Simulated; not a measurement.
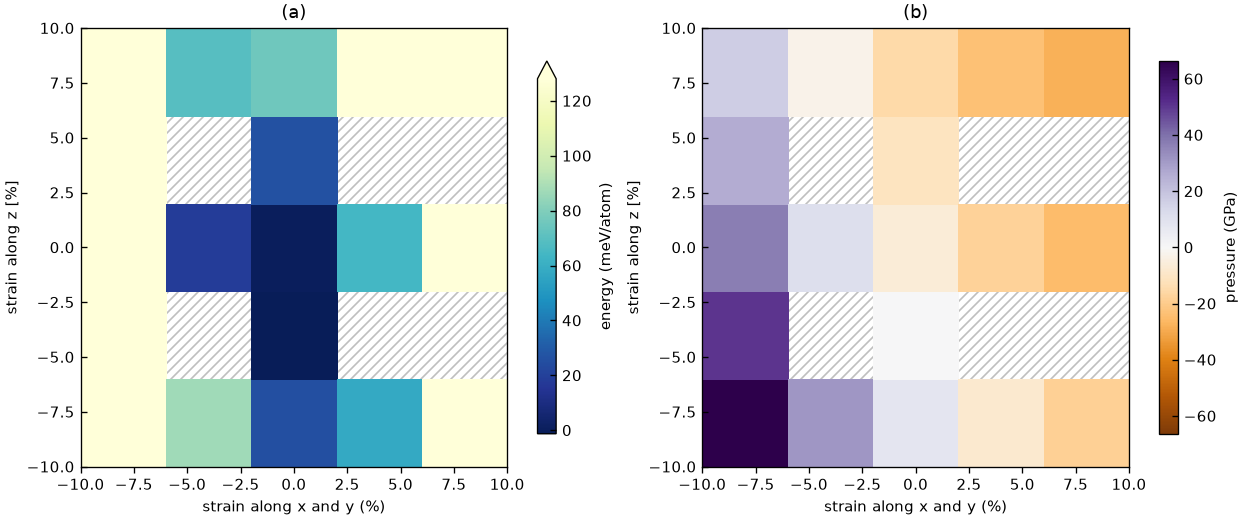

LiGaO₂ (R-3m, No. 166; 4 atoms in the cell). The cell is strained homogeneously, by one strain along x and y and another along z, with fractional coordinates fixed (x along [1 0 0], z along [0 0 1] of the conventional cell). Coordinates scanned: (1) strain along x and y; (2) strain along z. Grid: 5 × 5 points. At 6 points there is no value. Energies are in meV/atom, from the unstrained cell. The reference cell is the one listed in the database, not relaxed at this level. These are results of an electronic-structure code, DFT LDA, scalar-relativistic, plane waves, PAW, not measurements. Settings: cutoff 420 eV, k-mesh 9×9×9, gaussian smearing 0.05 eV, no spin polarisation.

Panel (a) is the energy and panel (b) the computed pressure on the same grid.

The picture shows one coloured cell a grid point, one colour for all values above the top of the scale, hatched blanks where no value was computed.

How does the pressure vary over the map, and what is it at the lowest grid point?

Answer. It runs from −28 GPa at strain along x and y = 8 %, strain along z = 8 % to 66 GPa at strain along x and y = −8 %, strain along z = −8 %. At the lowest grid point, strain along x and y = 0 %, strain along z = −4 %, it is 0 GPa.
